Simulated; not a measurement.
# NiO2: single-point calculation

NiO2 (Fd-3m, 12 atoms in the cell), computed with DFT PBEsol, scalar-relativistic, plane waves, PAW, no spin polarisation.

The structure derives from a Materials Project entry.

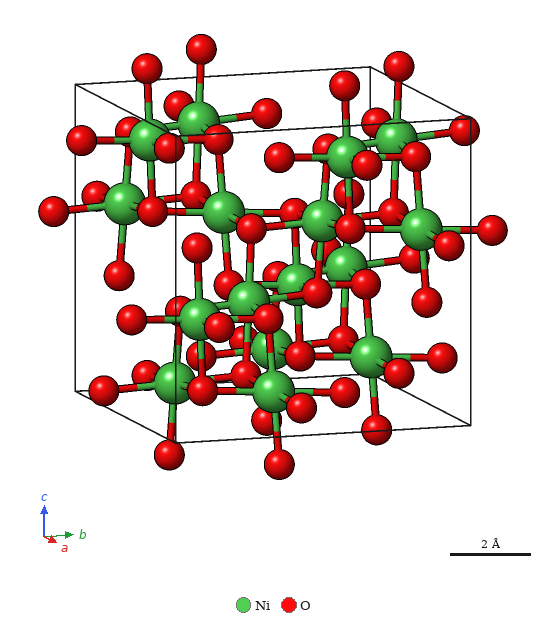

Fig. 1: The input geometry (ball-and-stick view of the cell 4 times as large as that of the calculation, set on its symmetry axes, seen slightly off an axis; bonded neighbours outside the cell are drawn too). An atom can appear more than once, as a periodic image. Near neighbours in the periodic cell (some may lie outside the picture): Ni has 6 O at 1.86 Å; O has 3 Ni at 1.86 Å.

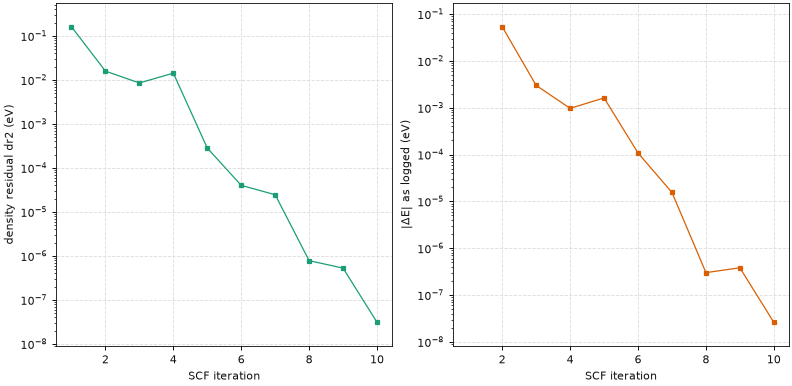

Fig. 2: Convergence of the self-consistent field: density residual dr2 and size of the energy change against the SCF iteration. The residual falls almost steadily, with no more than small rises.

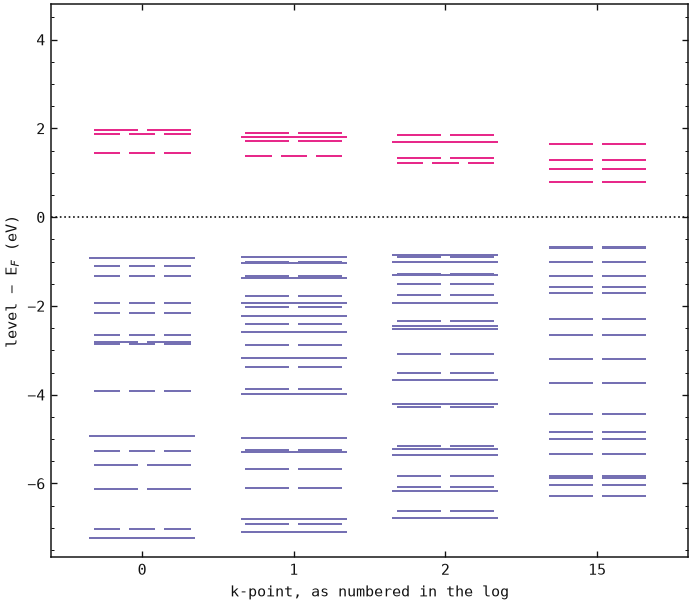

Fig. 3: Kohn–Sham levels near the Fermi level (dotted) at the few k-points that the log prints; levels within 0.02 eV of each other stand side by side. Among these points the highest filled and lowest empty levels are 1.46 eV apart; the gap on the full mesh, 1.16 eV, has an edge at a point that isn't printed.

The input and output of the run follow.

Input file
```yaml
crystal:
  lattice:
    - [0.0, 3.9304490342, 3.9304490342]
    - [3.9304490342, 0.0, 3.9304490342]
    - [3.9304490342, 3.9304490342, 0.0]
  atoms:
    - { symbol: Ni, position: [0.625, 0.625, 0.625] }
    - { symbol: Ni, position: [0.625, 0.625, 0.125] }
    - { symbol: Ni, position: [0.625, 0.125, 0.625] }
    - { symbol: Ni, position: [0.125, 0.625, 0.625] }
    - { symbol: O, position: [0.4174801637, 0.8608399454, 0.8608399454] }
    - { symbol: O, position: [0.8608399454, 0.8608399454, 0.8608399454] }
    - { symbol: O, position: [0.8325198363, 0.3891600546, 0.3891600546] }
    - { symbol: O, position: [0.3891600546, 0.3891600546, 0.8325198363] }
    - { symbol: O, position: [0.3891600546, 0.3891600546, 0.3891600546] }
    - { symbol: O, position: [0.3891600546, 0.8325198363, 0.3891600546] }
    - { symbol: O, position: [0.8608399454, 0.8608399454, 0.4174801637] }
    - { symbol: O, position: [0.8608399454, 0.4174801637, 0.8608399454] }
basis:
  ecutwfc: 420
kpoints:
  mp_grid: { grid: [6, 6, 6] }
hamiltonian:
  xc: pbesol
scf:
  occupations: { method: gaussian, width: 0.05 }
output:
  forces: true
  stress: true
  eigenvalues: true
```

Command:
```bash
dft run input.yaml --threads 2 --pin off --max-ram 5120MiB --backend cpu --events-out ev --progress --plain --runs-dir out
```

Log
```
Engine: dft, aarch64-unknown-linux-gnu
Pseudopotentials: kind: paw
Pseudopotential: Ni, paw, valence charge 18, recommended cutoff 420 eV (normal), Ni.paw
Pseudopotential: O, paw, valence charge 6, recommended cutoff 420 eV (normal), O.paw
Functional definition: PBEsol
  exchange = pbesol_x
  correlation = pbesol_c
Crystal: 12 atoms, lattice volume = 121.439 Å³
Basis set: ecut = 420 eV, 2421 PW (Γ), exchange–correlation on 80×80×80 points (8 copies of the dense FFT grid, shifted against one another)
Bands: 72, of which v1, the nominal top of the filled ones, is band 60 counted from 1 (59 counted from 0)
Symmetry: 48 space group operations
Space group: Fd-3m (ITA 227), of the structure as read, at distance tolerance 5.0e-5 Å
k-points: 16 of 216
Non-local potential: Ni, projectors of the file, l = 0: 3, l = 1: 2, l = 2: 3, l = 3: 1
Non-local potential: O, projectors of the file, l = 0: 2, l = 1: 2, l = 2: 1
PAW form: soft (Blöchl's): semilocal exchange-correlation on the pseudo side does not see the compensation charge
PAW frozen core: Ni, regenerated for the run's functional, and the local potential with it (the file was generated under x = pbe(κ = 0.804, μ = 0.2195149727645171), c = pbe(β = 0.06672455060314922))
PAW frozen core: O, regenerated for the run's functional, and the local potential with it (the file was generated under x = pbe(κ = 0.804, μ = 0.2195149727645171), c = pbe(β = 0.06672455060314922))
PAW one-centre angular grid: Ni, 590 points (default); XC on 64 Gauss nodes
PAW one-centre angular grid: O, 110 points (default); XC on 64 Gauss nodes
Initial density: superposition of atomic densities (neutral atoms: chi_scale 0, normalization atom), corrected by the library's trained network
Initial wavefunctions: pseudopotential atomic-orbital guess
Functional: x = pbesol(κ = 0.804, μ = 0.12345679012345678), c = pbesol(β = 0.046)
SCF iter   1: F=—  HF=-27695.330231 eV  |F-HF|=—  |Δ(HF+E_count)|=         —  Δρ=1.55e-2  dr2=1.62e-1  ethr=1.77e-3  ⟨swp⟩=6.8  Hψ=4471  notcnv=0
preconditioner: auto → Resta (q_TF=auto, 2.723 Å⁻¹)  ε∞=9.7  [insulator: Δε(μ)=1.169 eV  Ē_g=10.707 eV  σ=0.050 eV  W_gap=1.00  n_scr=50 (ndim 8)  ℏωp=31.6 eV  f_vac=0.183  D(μ)=0.00/eV (n_scr^D=0)  ε∞_Penn≈9.7]
SCF iter   2: F=—  HF=-27695.276558 eV  |F-HF|=—  |Δ(HF+E_count)|=   5.37e-2  Δρ=4.39e-3  dr2=1.59e-2  ethr=1.35e-4  ⟨swp⟩=2.1  Hψ=2039  notcnv=0  defer=64
SCF iter   3: F=—  HF=-27695.273556 eV  |F-HF|=—  |Δ(HF+E_count)|=   3.00e-3  Δρ=3.00e-3  dr2=8.55e-3  ethr=1.32e-5  ⟨swp⟩=2.0  Hψ=1917  notcnv=0  defer=16
automatic band count: iteration 3 solves 69 bands in place of 72: the levels show a gap, and the empty bands left out lie too high to hold charge; the band table lists the bands solved (type scf.n_extra_bands for more)
SCF iter   4: F=—  HF=-27695.274528 eV  |F-HF|=—  |Δ(HF+E_count)|=   9.72e-4  Δρ=4.17e-3  dr2=1.43e-2  ethr=7.13e-6  ⟨swp⟩=2.0  Hψ=1759  notcnv=0  defer=16
SCF iter   5: F=—  HF=-27695.272905 eV  |F-HF|=—  |Δ(HF+E_count)|=   1.62e-3  Δρ=5.28e-4  dr2=2.83e-4  ethr=7.13e-6  ⟨swp⟩=2.2  Hψ=1508  notcnv=0  defer=16
SCF iter   6: F=—  HF=-27695.273013 eV  |F-HF|=—  |Δ(HF+E_count)|=   1.08e-4  Δρ=1.57e-4  dr2=4.02e-5  ethr=2.36e-7  ⟨swp⟩=2.0  Hψ=1786  notcnv=0  defer=16
SCF iter   7: F=—  HF=-27695.273028 eV  |F-HF|=—  |Δ(HF+E_count)|=   1.55e-5  Δρ=1.57e-4  dr2=2.46e-5  ethr=3.35e-8  ⟨swp⟩=2.0  Hψ=1650  notcnv=0  defer=16
SCF iter   8: F=—  HF=-27695.273028 eV  |F-HF|=—  |Δ(HF+E_count)|=   3.01e-7  Δρ=2.35e-5  dr2=7.81e-7  ethr=2.05e-8  ⟨swp⟩=1.2  Hψ=1091  notcnv=0  defer=16
SCF iter   9: F=—  HF=-27695.273028 eV  |F-HF|=—  |Δ(HF+E_count)|=   3.82e-7  Δρ=2.38e-5  dr2=5.28e-7  ethr=6.51e-10  ⟨swp⟩=2.0  Hψ=1772  notcnv=0  defer=16
SCF iter  10: F=-27695.273028 eV  HF=-27695.273028 eV  |F-HF|=2.40e-8  |Δ(HF+E_count)|=   2.61e-8  Δρ=6.16e-6  dr2=3.09e-8  ethr=8.33e-11  ⟨swp⟩=8.9  Hψ=4488  notcnv=0
SCF 1 converged in 10 iterations: F = -27695.273028 eV  dr2 = 3.09e-8
  greatest PAW one-centre occupation: 1.000 electrons in one spin orbital (limit 2), on the Ni atom at site 3 (counted from 0), in its partial waves of l = 0
SCF converged after 10 iterations
Free energy (F): -27695.273028 eV
Harris-Foulkes:  -27695.273028 eV  (|F-HF|=2.40e-8)
Internal energy: -27695.273028 eV  (E = F + TS)
E sigma→0 (E₀):  -27695.273028 eV
Fermi energy:    8.033830 eV
--- Per-component energies (eV) ---
  E_band       = -1968.551826
  E_kinetic    = 2495.383722
  E_local      = -23867.329083  (includes V_loc(G=0)·N_el)
  E_nonlocal   = 2893.873162
  E_hartree    = 9990.791050
  E_xc         = -916.075981
  E_vxc        = -1178.981351  (∫ρ·V_xc dr)
  E_paw        = -7550.547932  (= ΣΔE_a)
  E_vpaw       = -2293.076182  (= ΣTr[D̂ρ^β])
  E_aug_tail   = 0.019204  (compensation charges beyond the density's cutoff)
  E_ewald      = -10742.458628
  E_core_change = 1.071459  (= ΣΔE_core)
  E_smearing   = -0.000000  (= −TS)
  E_closure    = -0.000000  (closes the sum)
  Σ components = -27695.273028   (vs F -27695.273028, Δ=0.00e0)
--- Forces (eV/Å), atoms counted from 1 ---
  atom   1  Ni     0.00000000    -0.00000000     0.00000000
  atom   2  Ni     0.00000000    -0.00000000     0.00000000
  atom   3  Ni     0.00000000     0.00000000    -0.00000000
  atom   4  Ni     0.00000000     0.00000000     0.00000000
  atom   5  O      0.00075724    -0.00075724    -0.00075724
  atom   6  O      0.00075724     0.00075724     0.00075724
  atom   7  O     -0.00075724     0.00075724     0.00075724
  atom   8  O      0.00075724     0.00075724    -0.00075724
  atom   9  O     -0.00075724    -0.00075724    -0.00075724
  atom  10  O      0.00075724    -0.00075724     0.00075724
  atom  11  O     -0.00075724    -0.00075724     0.00075724
  atom  12  O     -0.00075724     0.00075724    -0.00075724
  max |Σ_I F_I| component: 7.91e-18 eV/Å
--- Stress (GPa, compression-positive) ---
       -0.014858       0.000000      -0.000000
       -0.000000      -0.014858       0.000000
        0.000000       0.000000      -0.014858
  P = ⅓ Tr σ = -0.0149 GPa (-0.149 kbar)
--- Band table (eV; the first three rows and the last of 16) ---
  k-point 0: bands = ["-96.2529", "-96.2476", "-96.2476", "-96.2476", "-56.9748", "-56.9208", "-56.9208", "-56.9208", "-56.6754", "-56.6754", "-56.6749", "-56.6749", "-56.6749", "-56.6566", "-56.6566", "-56.6566", "-12.1175", "-10.4740", "-9.9372", "-9.9372", "-9.9372", "-9.7245", "-9.7245", "-9.7245", "0.8109", "1.0130", "1.0130", "1.0130", "1.9192", "1.9192", "2.4433", "2.4433", "2.7589", "2.7589", "2.7589", "3.1099", "4.1138", "4.1138", "4.1138", "5.1696", "5.1696", "5.1696", "5.2258", "5.2258", "5.3877", "5.3877", "5.3877", "5.8826", "5.8826", "5.8826", "6.0927", "6.0927", "6.0927", "6.7114", "6.7114", "6.7114", "6.9229", "6.9229", "6.9229", "7.1169", "9.4873", "9.4873", "9.4873", "9.9002", "9.9002", "9.9002", "9.9894", "9.9894", "15.4503"]
  k-point 1: bands = ["-96.2526", "-96.2479", "-96.2476", "-96.2476", "-56.9721", "-56.9233", "-56.9207", "-56.9207", "-56.6753", "-56.6753", "-56.6751", "-56.6740", "-56.6740", "-56.6578", "-56.6578", "-56.6566", "-12.0408", "-10.5670", "-9.9401", "-9.9401", "-9.9340", "-9.7517", "-9.7242", "-9.7242", "0.9440", "1.1300", "1.1300", "1.2413", "1.9313", "1.9313", "2.3588", "2.3588", "2.7323", "2.7813", "2.7813", "3.0496", "4.0597", "4.1630", "4.1630", "4.6493", "4.6493", "4.8589", "5.1509", "5.1509", "5.4556", "5.6254", "5.6254", "5.8165", "6.0178", "6.0178", "6.0924", "6.2520", "6.2520", "6.6525", "6.6976", "6.6976", "6.9921", "7.0238", "7.0238", "7.1468", "9.4049", "9.4164", "9.4164", "9.7500", "9.7500", "9.8407", "9.9306", "9.9306", "15.8110"]
  k-point 2: bands = ["-96.2520", "-96.2485", "-96.2476", "-96.2476", "-56.9656", "-56.9294", "-56.9205", "-56.9205", "-56.6756", "-56.6752", "-56.6752", "-56.6711", "-56.6711", "-56.6609", "-56.6609", "-56.6566", "-11.8451", "-10.8030", "-9.9460", "-9.9460", "-9.9212", "-9.8031", "-9.7237", "-9.7237", "1.2613", "1.4104", "1.4104", "1.8584", "1.9620", "1.9620", "2.2025", "2.2025", "2.6816", "2.8157", "2.8706", "2.8706", "3.7543", "3.7543", "3.8325", "4.3630", "4.5290", "4.5290", "4.9537", "4.9537", "5.5090", "5.5920", "5.7027", "5.7027", "6.0915", "6.2733", "6.2733", "6.5304", "6.5304", "6.7293", "6.7569", "6.7569", "7.0344", "7.1471", "7.1471", "7.1894", "9.2442", "9.2570", "9.2570", "9.3763", "9.3763", "9.7181", "9.8796", "9.8796", "16.7023"]
  k-point 15: bands = ["-96.2502", "-96.2502", "-96.2476", "-96.2476", "-56.9475", "-56.9475", "-56.9199", "-56.9199", "-56.6757", "-56.6757", "-56.6708", "-56.6708", "-56.6660", "-56.6660", "-56.6612", "-56.6612", "-11.3222", "-11.3222", "-10.0441", "-10.0441", "-9.8057", "-9.8057", "-9.7355", "-9.7355", "1.7561", "1.7561", "1.9978", "1.9978", "2.1470", "2.1470", "2.2072", "2.2072", "2.6956", "2.6956", "3.0331", "3.0331", "3.1961", "3.1961", "3.5907", "3.5907", "4.2919", "4.2919", "4.8365", "4.8365", "5.3734", "5.3734", "5.7383", "5.7383", "6.3200", "6.3200", "6.4563", "6.4563", "6.7034", "6.7034", "7.0232", "7.0232", "7.3309", "7.3309", "7.3663", "7.3663", "8.8274", "8.8274", "9.1105", "9.1105", "9.3284", "9.3284", "9.6722", "9.6722", "18.8001"]
```

Key numbers

```tsv
quantity	value
outcome	converged
space group (tolerance 0.01 Å)	Fd-3m (227)
electrons treated	120
free energy	−27695.2730 eV
Fermi energy	8.034 eV
gap on the k-point mesh	1.16 eV
pressure	−0.01 GPa
largest force (length of the vector)	0.001 eV/Å
hardware	2 threads of Arm Neoverse V2, 24 GiB of memory available, shared host
wall time	4.5 s (CPU time 8.9 s)
peak memory	0.47 GiB
```
